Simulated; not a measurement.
Consider C.

Input file:

```
crystal:
  lattice:
    - [1.2675130177, -2.194294299, 0.0]
    - [1.2675130177, 2.194294299, 0.0]
    - [0.0, 0.0, 6.4313560066]
  atoms:
    - { symbol: C, position: [0.0833101797, 0.9166898203, 0.75] }
    - { symbol: C, position: [0.5833101797, 0.4166898203, 0.25] }
    - { symbol: C, position: [0.9166898203, 0.0833101797, 0.25] }
    - { symbol: C, position: [0.4166898203, 0.5833101797, 0.75] }
basis:
  ecutwfc: 420
kpoints:
  mp_grid: { grid: [24, 24, 8] }
hamiltonian:
  xc: pbe
  dispersion: d3bj
scf:
  occupations: { method: gaussian, width: 0.15 }
output:
  forces: true
  stress: true
  eigenvalues: true
  write_density: true
  write_potential: true
  elf: true
  volumetric_format: npy
```

Command:

```sh
dft run input.yaml --threads 1 --pin off --max-ram 2560MiB --backend cpu --events-out ev --progress --plain --runs-dir out
```

Below, planes, directions and counts refer to the conventional cell (a = 2.54 Å, b = 4.39 Å, c = 6.43 Å, α = 90.00°, β = 90.00°, γ = 90.00°).

Space group Fmmm; a cell that goes back to a database of computed crystals (as listed there, or changed since), not necessarily the ambient phase; computed pressure about −21 GPa in this cell.

The calculation used an electronic-structure code, DFT PBE+D3(BJ), scalar-relativistic, plane waves, PAW.

What can the converged valence pseudo-density and electron localisation function tell about the bonding?

Answer. C–C (1.46 Å): ρ at the midpoint is about 1.9 e/Å³; the ELF peaks at about 0.95 between the atoms.

Does the calculation make it a metal, or give it a gap?

Answer. It is metallic or semimetallic at this level of theory: no gap opens.

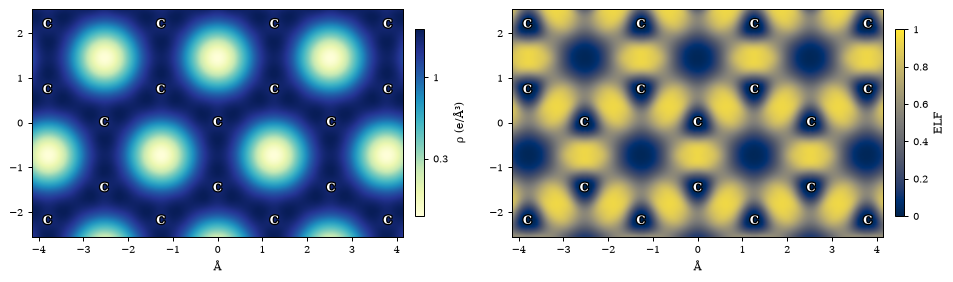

Computed valence pseudo-density and electron localisation function on the (001) plane of the conventional cell, in this order. 

The density is the valence pseudo-density of a PAW calculation; it isn't the true density close to the nuclei.

Time and hardware: the PBE+D3(BJ) single point behind this (4 atoms in its input) took 9.6 s on one thread of AMD EPYC 9R45 (Zen 5), with a peak memory of 0.6 GiB. The host was shared with other jobs. The program was a development build.
